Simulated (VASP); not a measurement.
# SnSe$_{2}$: geometry relaxation (part 1 of 6)

- system: SnSe$_{2}$ (P-3m1, 3 atoms in the cell)
- method: Kohn-Sham DFT of a periodic cell, PBE with D3(BJ), VASP PAW PBE potentials, recommended, no spin polarisation (VASP 6.6.1)

The structure derives from a Materials Project entry. The run did not end well.

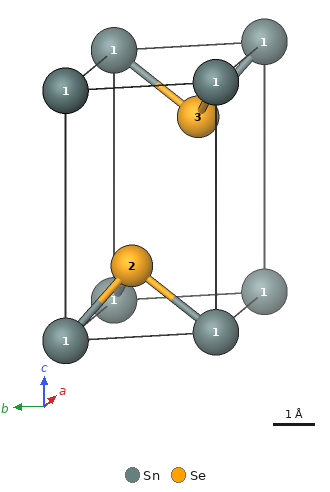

The starting structure (ball-and-stick view of the cell of the calculation, seen at an oblique angle; atoms are numbered from 1 in the order of the input). Near neighbours in the crystal (not all of them lie inside the picture): Sn has 6 Se at 2.69 Å; Se has 3 Sn at 2.69 Å.

INCAR:
```
SYSTEM = SnSe2
ALGO = Fast ; EDIFF = 1E-7
EDIFFG = -0.02 ; ENCUT = 600
GGA = PE ; IBRION = 2
ISIF = 3 ; ISMEAR = 0
IVDW = 12 ; LASPH = .True.
LCHARG = .False. ; LREAL = .False.
LWAVE = .False. ; NELM = 60
NSW = 40 ; PREC = Accurate
SIGMA = 0.02
```

KPOINTS:
```
k-points
0
Gamma
  3 3 2
  0 0 0
```

POSCAR:
```
SnSe2
1.0
    3.8365703600      0.0000000000      0.0000000000
   -1.9182851800      3.3225674000      0.0000000000
    0.0000000000      0.0000000000      6.5039096400
Sn Se
1 2
Direct
    0.0000000000      0.0000000000      0.0000000000
    0.3333333300      0.6666666700      0.2346534700
    0.6666666700      0.3333333300      0.7653465300
```

Hardware: 1 thread of Intel Xeon (Sapphire Rapids), 64 GiB of memory available, shared host.

Launched with:
```bash
cat potpaw_PBE.64/Sn_d/POTCAR potpaw_PBE.64/Se/POTCAR > POTCAR
mpirun -np 1 vasp_std > vasp.out
```

OSZICAR:
```
N       E                     dE             d eps       ncg     rms          rms(c)
DAV:   1     0.200351840690E+03    0.20035E+03   -0.13313E+04   204   0.183E+03
DAV:   2     0.114077694856E+02   -0.18894E+03   -0.18633E+03   228   0.395E+02
DAV:   3    -0.108098393283E+02   -0.22218E+02   -0.21492E+02   244   0.124E+02
DAV:   4    -0.117174613399E+02   -0.90762E+00   -0.90644E+00   254   0.239E+01
DAV:   5    -0.117381571375E+02   -0.20696E-01   -0.20693E-01   316   0.387E+00    0.511E+00
RMM:   6    -0.114239962352E+02    0.31416E+00   -0.50289E-01   223   0.572E+00    0.314E+00
RMM:   7    -0.114079828974E+02    0.16013E-01   -0.32911E-01   213   0.294E+00    0.115E+00
RMM:   8    -0.114047260665E+02    0.32568E-02   -0.32749E-02   229   0.208E+00    0.159E-01
RMM:   9    -0.114050843842E+02   -0.35832E-03   -0.58185E-03   234   0.749E-01    0.917E-02
RMM:  10    -0.114051974368E+02   -0.11305E-03   -0.13928E-03   243   0.372E-01    0.429E-02
RMM:  11    -0.114052413447E+02   -0.43908E-04   -0.30397E-04   224   0.182E-01    0.185E-02
RMM:  12    -0.114052417474E+02   -0.40270E-06   -0.93161E-05   274   0.983E-02    0.520E-03
RMM:  13    -0.114052435293E+02   -0.17818E-05   -0.19961E-05   275   0.326E-02    0.363E-03
RMM:  14    -0.114052436154E+02   -0.86161E-07   -0.28887E-06   240   0.141E-02    0.196E-03
RMM:  15    -0.114052439572E+02   -0.34175E-06   -0.72533E-07   184   0.756E-03    0.153E-03
RMM:  16    -0.114052439218E+02    0.35371E-07   -0.18103E-07   137   0.419E-03
   1 F= -.12410157E+02 E0= -.12410157E+02  d E =-.124102E+02
       N       E                     dE             d eps       ncg     rms          rms(c)
DAV:   1    -0.124532365953E+02   -0.10480E+01   -0.27562E+01   268   0.875E+01    0.544E+00
RMM:   2    -0.117340475242E+02    0.71919E+00   -0.14071E+00   225   0.158E+01    0.268E+00
RMM:   3    -0.115062086547E+02    0.22784E+00   -0.94434E-01   214   0.119E+01    0.427E-01
RMM:   4    -0.115086410083E+02   -0.24324E-02   -0.91418E-02   239   0.301E+00    0.355E-01
RMM:   5    -0.115081304102E+02    0.51060E-03   -0.23044E-02   253   0.158E+00    0.210E-01
RMM:   6    -0.115077933426E+02    0.33707E-03   -0.34240E-03   253   0.684E-01    0.848E-02
RMM:   7    -0.115077566855E+02    0.36657E-04   -0.14162E-03   261   0.391E-01    0.215E-02
RMM:   8    -0.115077887950E+02   -0.32109E-04   -0.33776E-04   282   0.178E-01    0.910E-03
RMM:   9    -0.115077930739E+02   -0.42789E-05   -0.30314E-05   278   0.478E-02    0.596E-03
RMM:  10    -0.115077925935E+02    0.48040E-06   -0.55841E-06   260   0.210E-02    0.348E-03
RMM:  11    -0.115077928705E+02   -0.27701E-06   -0.17141E-06   227   0.119E-02    0.810E-04
RMM:  12    -0.115077928936E+02   -0.23092E-07   -0.35368E-07   157   0.559E-03
   2 F= -.12435956E+02 E0= -.12435956E+02  d E =-.257995E-01
       N       E                     dE             d eps       ncg     rms          rms(c)
DAV:   1    -0.116741249826E+02   -0.16633E+00   -0.45714E+00   258   0.306E+01    0.242E+00
RMM:   2    -0.115369250709E+02    0.13720E+00   -0.25929E-01   222   0.647E+00    0.111E+00
RMM:   3    -0.114990443797E+02    0.37881E-01   -0.13592E-01   209   0.420E+00    0.219E-01
RMM:   4    -0.114995480336E+02   -0.50365E-03   -0.14308E-02   240   0.110E+00    0.191E-01
RMM:   5    -0.114993900523E+02    0.15798E-03   -0.30719E-03   234   0.577E-01    0.538E-02
RMM:   6    -0.114993892641E+02    0.78816E-06   -0.91777E-04   233   0.354E-01    0.451E-02
RMM:   7    -0.114994076745E+02   -0.18410E-04   -0.25677E-04   257   0.196E-01    0.107E-02
RMM:   8    -0.114994160548E+02   -0.83803E-05   -0.11587E-04   277   0.109E-01    0.561E-03
RMM:   9    -0.114994168088E+02   -0.75397E-06   -0.16580E-05   265   0.357E-02    0.398E-03
RMM:  10    -0.114994168162E+02   -0.73983E-08   -0.21723E-06   225   0.125E-02    0.159E-03
RMM:  11    -0.114994168739E+02   -0.57724E-07   -0.34319E-07   143   0.619E-03
   3 F= -.12459045E+02 E0= -.12459045E+02  d E =-.488878E-01
       N       E                     dE             d eps       ncg     rms          rms(c)
DAV:   1    -0.115185019799E+02   -0.19085E-01   -0.74858E-01   205   0.729E+00    0.675E-01
RMM:   2    -0.115072707624E+02    0.11231E-01   -0.31926E-02   215   0.164E+00    0.372E-01
RMM:   3    -0.115026899173E+02    0.45808E-02   -0.13227E-02   214   0.874E-01    0.119E-01
RMM:   4    -0.115026561342E+02    0.33783E-04   -0.22265E-03   232   0.427E-01    0.564E-02
RMM:   5    -0.115027026102E+02   -0.46476E-04   -0.47820E-04   245   0.201E-01    0.326E-02
RMM:   6    -0.115027156049E+02   -0.12995E-04   -0.11810E-04   226   0.117E-01    0.693E-03
RMM:   7    -0.115027149038E+02    0.70112E-06   -0.29680E-05   249   0.588E-02    0.427E-03
RMM:   8    -0.115027154735E+02   -0.56972E-06   -0.84810E-06   249   0.291E-02    0.305E-03
RMM:   9    -0.115027155722E+02   -0.98641E-07   -0.17075E-06   250   0.134E-02    0.178E-03
RMM:  10    -0.115027155768E+02   -0.46334E-08   -0.34769E-07   172   0.533E-03
   4 F= -.12466944E+02 E0= -.12466944E+02  d E =-.789958E-02
       N       E                     dE             d eps       ncg     rms          rms(c)
DAV:   1    -0.116516694581E+02   -0.14895E+00   -0.69045E+00   205   0.218E+01    0.208E+00
RMM:   2    -0.115471459559E+02    0.10452E+00   -0.29647E-01   214   0.487E+00    0.114E+00
RMM:   3    -0.115052337084E+02    0.41912E-01   -0.12657E-01   214   0.266E+00    0.359E-01
RMM:   4    -0.115049908549E+02    0.24285E-03   -0.19090E-02   230   0.132E+00    0.168E-01
RMM:   5    -0.115054728866E+02   -0.48203E-03   -0.52475E-03   244   0.639E-01    0.106E-01
RMM:   6    -0.115055713252E+02   -0.98439E-04   -0.11698E-03   230   0.386E-01    0.249E-02
RMM:   7    -0.115055633992E+02    0.79260E-05   -0.41174E-04   253   0.214E-01    0.121E-02
RMM:   8    -0.115055708254E+02   -0.74262E-05   -0.97269E-05   249   0.944E-02    0.112E-02
RMM:   9    -0.115055731034E+02   -0.22780E-05   -0.15606E-05   255   0.399E-02    0.818E-03
RMM:  10    -0.115055726943E+02    0.40909E-06   -0.41197E-06   228   0.171E-02    0.143E-03
RMM:  11    -0.115055727593E+02   -0.64990E-07   -0.13817E-06   214   0.893E-03    0.509E-04
RMM:  12    -0.115055727850E+02   -0.25748E-07   -0.22653E-07   161   0.411E-03
   5 F= -.12484736E+02 E0= -.12484736E+02  d E =-.256914E-01
       N       E                     dE             d eps       ncg     rms          rms(c)
DAV:   1    -0.121101252124E+02   -0.60455E+00   -0.29420E+01   213   0.443E+01    0.443E+00
RMM:   2    -0.116542126924E+02    0.45591E+00   -0.12875E+00   213   0.977E+00    0.238E+00
RMM:   3    -0.114840556078E+02    0.17016E+00   -0.57737E-01   216   0.552E+00    0.748E-01
RMM:   4    -0.114830235986E+02    0.10320E-02   -0.77804E-02   232   0.285E+00    0.477E-01
RMM:   5    -0.114841059948E+02   -0.10824E-02   -0.24815E-02   242   0.144E+00    0.309E-01
RMM:   6    -0.114846651848E+02   -0.55919E-03   -0.66113E-03   226   0.920E-01    0.735E-02
RMM:   7    -0.114846249908E+02    0.40194E-04   -0.23529E-03   250   0.521E-01    0.310E-02
RMM:   8    -0.114846721395E+02   -0.47149E-04   -0.74305E-04   237   0.262E-01    0.315E-02
RMM:   9    -0.114846911773E+02   -0.19038E-04   -0.10988E-04   257   0.109E-01    0.113E-02
RMM:  10    -0.114846914031E+02   -0.22585E-06   -0.26296E-05   264   0.456E-02    0.415E-03
RMM:  11    -0.114846915558E+02   -0.15265E-06   -0.48474E-06   244   0.181E-02    0.132E-03
RMM:  12    -0.114846915053E+02    0.50426E-07   -0.10579E-06   211   0.840E-03    0.740E-04
RMM:  13    -0.114846915489E+02   -0.43563E-07   -0.19677E-07   141   0.390E-03
   6 F= -.12499007E+02 E0= -.12498400E+02  d E =-.399624E-01
       N       E                     dE             d eps       ncg     rms          rms(c)
DAV:   1    -0.142720782415E+02   -0.27874E+01   -0.13249E+02   221   0.912E+01    0.106E+01
RMM:   2    -0.122024012937E+02    0.20697E+01   -0.63246E+00   215   0.205E+01    0.524E+00
RMM:   3    -0.114615887497E+02    0.74081E+00   -0.25119E+00   214   0.116E+01    0.193E+00
RMM:   4    -0.114560499522E+02    0.55388E-02   -0.45209E-01   235   0.619E+00    0.859E-01
RMM:   5    -0.114620404712E+02   -0.59905E-02   -0.74868E-02   240   0.266E+00    0.430E-01
RMM:   6    -0.114633166348E+02   -0.12762E-02   -0.16761E-02   236   0.158E+00    0.161E-01
RMM:   7    -0.114638294509E+02   -0.51282E-03   -0.65567E-03   268   0.818E-01    0.732E-02
RMM:   8    -0.114639307926E+02   -0.10134E-03   -0.11978E-03   247   0.348E-01    0.410E-02
RMM:   9    -0.114639421207E+02   -0.11328E-04   -0.21907E-04   246   0.161E-01    0.126E-02
RMM:  10    -0.114639503042E+02   -0.81835E-05   -0.98349E-05   272   0.920E-02    0.774E-03
RMM:  11    -0.114639505614E+02   -0.25724E-06   -0.12115E-05   277   0.337E-02    0.172E-03
RMM:  12    -0.114639507033E+02   -0.14183E-06   -0.15141E-06   223   0.101E-02    0.116E-03
RMM:  13    -0.114639507758E+02   -0.72533E-07   -0.24119E-07   153   0.486E-03
   7 F= -.12571496E+02 E0= -.12571496E+02  d E =-.112451E+00
       N       E                     dE             d eps       ncg     rms          rms(c)
DAV:   1    -0.257147000532E+02   -0.14251E+02   -0.70151E+02   222   0.198E+02    0.316E+01
RMM:   2    -0.144780393245E+02    0.11237E+02   -0.42685E+01   216   0.536E+01    0.136E+01
RMM:   3    -0.103661604651E+02    0.41119E+01   -0.13099E+01   219   0.280E+01    0.630E+00
RMM:   4    -0.102058229241E+02    0.16034E+00   -0.27178E+00   232   0.149E+01    0.356E+00
RMM:   5    -0.102254900545E+02   -0.19667E-01   -0.53906E-01   256   0.701E+00    0.101E+00
RMM:   6    -0.102340569956E+02   -0.85669E-02   -0.10386E-01   266   0.323E+00    0.592E-01
RMM:   7    -0.102362864397E+02   -0.22294E-02   -0.22417E-02   265   0.131E+00    0.132E-01
RMM:   8    -0.102363977379E+02   -0.11130E-03   -0.34253E-03   251   0.506E-01    0.158E-01
RMM:   9    -0.102364354145E+02   -0.37677E-04   -0.58951E-04   270   0.215E-01    0.236E-02
RMM:  10    -0.102364488436E+02   -0.13429E-04   -0.15396E-04   279   0.943E-02    0.227E-02
RMM:  11    -0.102364478467E+02    0.99690E-06   -0.19743E-05   259   0.376E-02    0.649E-03
RMM:  12    -0.102364477683E+02    0.78329E-07   -0.42759E-06   244   0.150E-02    0.280E-03
RMM:  13    -0.102364478313E+02   -0.62981E-07   -0.96600E-07   166   0.778E-03
   8 F= -.11646096E+02 E0= -.11646090E+02  d E =0.812949E+00
       N       E                     dE             d eps       ncg     rms          rms(c)
DAV:   1    -0.280233100921E+02   -0.17787E+02   -0.85101E+02   232   0.440E+02    0.267E+01
RMM:   2    -0.164577918052E+02    0.11566E+02   -0.70336E+01   230   0.982E+01    0.126E+01
RMM:   3    -0.114847192498E+02    0.49731E+01   -0.18959E+01   225   0.523E+01    0.588E+00
RMM:   4    -0.112531341812E+02    0.23159E+00   -0.47539E+00   220   0.212E+01    0.238E+00
RMM:   5    -0.112974988156E+02   -0.44365E-01   -0.77122E-01   243   0.871E+00    0.103E+00
RMM:   6    -0.113088752046E+02   -0.11376E-01   -0.16349E-01   250   0.457E+00    0.300E-01
RMM:   7    -0.113120580257E+02   -0.31828E-02   -0.34323E-02   267   0.185E+00    0.127E-01
RMM:   8    -0.113124881182E+02   -0.43009E-03   -0.41018E-03   268   0.604E-01    0.339E-02
RMM:   9    -0.113125664224E+02   -0.78304E-04   -0.83608E-04   257   0.238E-01    0.165E-02
RMM:  10    -0.113125768386E+02   -0.10416E-04   -0.13244E-04   276   0.951E-02    0.598E-03
RMM:  11    -0.113125785524E+02   -0.17138E-05   -0.24074E-05   235   0.431E-02    0.176E-03
RMM:  12    -0.113125792410E+02   -0.68862E-06   -0.70180E-06   280   0.189E-02    0.845E-04
RMM:  13    -0.113125794678E+02   -0.22676E-06   -0.12613E-06   183   0.726E-03    0.412E-04
RMM:  14    -0.113125795427E+02   -0.74886E-07   -0.39938E-07   141   0.406E-03
   9 F= -.12430628E+02 E0= -.12430628E+02  d E =0.284165E-01
       N       E                     dE             d eps       ncg     rms          rms(c)
DAV:   1    -0.147585778283E+02   -0.34460E+01   -0.15547E+02   233   0.103E+02    0.123E+01
RMM:   2    -0.119360125073E+02    0.28226E+01   -0.79233E+00   211   0.229E+01    0.584E+00
RMM:   3    -0.110387042589E+02    0.89731E+00   -0.28787E+00   217   0.135E+01    0.217E+00
RMM:   4    -0.110226142538E+02    0.16090E-01   -0.58636E-01   231   0.711E+00    0.111E+00
RMM:   5    -0.110292929257E+02   -0.66787E-02   -0.10613E-01   247   0.319E+00    0.506E-01
RMM:   6    -0.110311680351E+02   -0.18751E-02   -0.22394E-02   237   0.185E+00    0.209E-01
RMM:   7    -0.110317321504E+02   -0.56412E-03   -0.85628E-03   266   0.932E-01    0.481E-02
RMM:   8    -0.110318360993E+02   -0.10395E-03   -0.14991E-03   253   0.376E-01    0.302E-02
RMM:   9    -0.110318622683E+02   -0.26169E-04   -0.28966E-04   282   0.156E-01    0.135E-02
RMM:  10    -0.110318650087E+02   -0.27404E-05   -0.38424E-05   270   0.451E-02    0.756E-03
RMM:  11    -0.110318656065E+02   -0.59778E-06   -0.69800E-06   265   0.201E-02    0.210E-03
RMM:  12    -0.110318654128E+02    0.19369E-06   -0.17535E-06   228   0.117E-02    0.329E-03
RMM:  13    -0.110318657522E+02   -0.33931E-06   -0.80622E-07   172   0.569E-03    0.712E-04
RMM:  14    -0.110318657292E+02    0.22913E-07   -0.11083E-07   119   0.360E-03
  10 F= -.12274970E+02 E0= -.12274811E+02  d E =0.184075E+00
       N       E                     dE             d eps       ncg     rms          rms(c)
DAV:   1    -0.131776775569E+02   -0.21458E+01   -0.83944E+01   223   0.102E+02    0.768E+00
RMM:   2    -0.117786990053E+02    0.13990E+01   -0.40611E+00   226   0.226E+01    0.406E+00
RMM:   3    -0.112296619627E+02    0.54904E+00   -0.16511E+00   218   0.132E+01    0.118E+00
RMM:   4    -0.112334814053E+02   -0.38194E-02   -0.29143E-01   236   0.501E+00    0.590E-01
RMM:   5    -0.112363202604E+02   -0.28389E-02   -0.54208E-02   246   0.225E+00    0.270E-01
RMM:   6    -0.112370589187E+02   -0.73866E-03   -0.95209E-03   265   0.101E+00    0.763E-02
RMM:   7    -0.112372472460E+02   -0.18833E-03   -0.22279E-03   260   0.429E-01    0.330E-02
RMM:   8    -0.112372671279E+02   -0.19882E-04   -0.32213E-04   245   0.186E-01    0.946E-03
RMM:   9    -0.112372760208E+02   -0.88929E-05   -0.10185E-04   268   0.858E-02    0.575E-03
RMM:  10    -0.112372769085E+02   -0.88765E-06   -0.94048E-06   280   0.302E-02    0.235E-03
RMM:  11    -0.112372770185E+02   -0.11006E-06   -0.18396E-06   214   0.954E-03    0.103E-03
RMM:  12    -0.112372771245E+02   -0.10593E-06   -0.24830E-07   155   0.456E-03    0.271E-04
RMM:  13    -0.112372771240E+02    0.48476E-09   -0.10168E-07   129   0.318E-03
  11 F= -.12391875E+02 E0= -.12391875E+02  d E =0.671701E-01
       N       E                     dE             d eps       ncg     rms          rms(c)
DAV:   1    -0.117324068843E+02   -0.49513E+00   -0.25198E+01   233   0.455E+01    0.442E+00
RMM:   2    -0.112959500269E+02    0.43646E+00   -0.11647E+00   215   0.972E+00    0.230E+00
RMM:   3    -0.111321101787E+02    0.16384E+00   -0.51814E-01   214   0.605E+00    0.632E-01
RMM:   4    -0.111342496636E+02   -0.21395E-02   -0.82209E-02   235   0.279E+00    0.359E-01
RMM:   5    -0.111355636318E+02   -0.13140E-02   -0.17122E-02   246   0.124E+00    0.188E-01
RMM:   6    -0.111358758168E+02   -0.31218E-03   -0.38074E-03   233   0.775E-01    0.652E-02
RMM:   7    -0.111359517461E+02   -0.75929E-04   -0.15647E-03   259   0.410E-01    0.281E-02
RMM:   8    -0.111359874121E+02   -0.35666E-04   -0.38075E-04   253   0.195E-01    0.110E-02
RMM:   9    -0.111359938858E+02   -0.64738E-05   -0.59544E-05   268   0.774E-02    0.579E-03
RMM:  10    -0.111359946834E+02   -0.79760E-06   -0.13949E-05   247   0.346E-02    0.297E-03
RMM:  11    -0.111359945385E+02    0.14495E-06   -0.21990E-06   250   0.153E-02    0.104E-03
RMM:  12    -0.111359946703E+02   -0.13177E-06   -0.46173E-07   163   0.615E-03    0.547E-04
RMM:  13    -0.111359946986E+02   -0.28340E-07   -0.10635E-07   125   0.386E-03
  12 F= -.12339859E+02 E0= -.12339859E+02  d E =0.119186E+00
       N       E                     dE             d eps       ncg     rms          rms(c)
DAV:   1    -0.113261538305E+02   -0.19016E+00   -0.57948E+00   223   0.243E+01    0.202E+00
RMM:   2    -0.112256105264E+02    0.10054E+00   -0.25728E-01   220   0.518E+00    0.109E+00
RMM:   3    -0.111868996855E+02    0.38711E-01   -0.11942E-01   217   0.324E+00    0.269E-01
RMM:   4    -0.111874521546E+02   -0.55247E-03   -0.18440E-02   237   0.128E+00    0.158E-01
RMM:   5    -0.111876587926E+02   -0.20664E-03   -0.35794E-03   248   0.570E-01    0.791E-02
RMM:   6    -0.111877052799E+02   -0.46487E-04   -0.68335E-04   237   0.325E-01    0.226E-02
RMM:   7    -0.111877225916E+02   -0.17312E-04   -0.28947E-04   255   0.186E-01    0.126E-02
RMM:   8    -0.111877308317E+02   -0.82401E-05   -0.84073E-05   269   0.955E-02    0.334E-03
RMM:   9    -0.111877321792E+02   -0.13476E-05   -0.14283E-05   263   0.339E-02    0.235E-03
RMM:  10    -0.111877324430E+02   -0.26372E-06   -0.11849E-06   234   0.932E-03    0.136E-03
RMM:  11    -0.111877323007E+02    0.14224E-06   -0.36280E-07   152   0.658E-03    0.221E-04
RMM:  12    -0.111877322987E+02    0.20013E-08   -0.98195E-08   125   0.308E-03
  13 F= -.12368058E+02 E0= -.12368058E+02  d E =0.909871E-01
       N       E                     dE             d eps       ncg     rms          rms(c)
DAV:   1    -0.111883868666E+02   -0.65457E-03   -0.91236E-03   243   0.732E-01    0.719E-02
RMM:   2    -0.111882870760E+02    0.99791E-04   -0.42071E-04   220   0.205E-01    0.385E-02
RMM:   3    -0.111882420341E+02    0.45042E-04   -0.14646E-04   215   0.881E-02    0.113E-02
RMM:   4    -0.111882427997E+02   -0.76556E-06   -0.23102E-05   240   0.460E-02    0.639E-03
RMM:   5    -0.111882430617E+02   -0.26201E-06   -0.42166E-06   242   0.213E-02    0.248E-03
RMM:   6    -0.111882431927E+02   -0.13103E-06   -0.94429E-07   233   0.113E-02    0.110E-03
RMM:   7    -0.111882431588E+02    0.33927E-07   -0.28292E-07   156   0.573E-03
  14 F= -.12369044E+02 E0= -.12369044E+02  d E =-.986178E-03
       N       E                     dE             d eps       ncg     rms          rms(c)
DAV:   1    -0.111908635775E+02   -0.26204E-02   -0.82006E-02   209   0.220E+00    0.217E-01
RMM:   2    -0.111900094824E+02    0.85410E-03   -0.38916E-03   217   0.630E-01    0.116E-01
RMM:   3    -0.111895930785E+02    0.41640E-03   -0.12335E-03   222   0.270E-01    0.333E-02
RMM:   4    -0.111895979515E+02   -0.48730E-05   -0.22035E-04   240   0.145E-01    0.192E-02
RMM:   5    -0.111896003196E+02   -0.23681E-05   -0.41108E-05   244   0.672E-02    0.915E-03
RMM:   6    -0.111896013527E+02   -0.10330E-05   -0.10061E-05   249   0.358E-02    0.337E-03
RMM:   7    -0.111896014104E+02   -0.57728E-07   -0.33735E-06   260   0.183E-02    0.154E-03
RMM:   8    -0.111896013763E+02    0.34075E-07   -0.49852E-07   196   0.697E-03
  15 F= -.12371838E+02 E0= -.12371838E+02  d E =-.378038E-02
       N       E                     dE             d eps       ncg     rms          rms(c)
DAV:   1    -0.111966099696E+02   -0.70086E-02   -0.32864E-01   208   0.440E+00    0.435E-01
RMM:   2    -0.111931883752E+02    0.34216E-02   -0.15509E-02   217   0.125E+00    0.232E-01
```

The PBE+D3(BJ) cell relaxation behind this (3 atoms in its input) lasted 5.2 min of wall time on one MPI rank of Intel Xeon Platinum 8488C (Sapphire Rapids). The machine was shared with other jobs, which can slow a run.
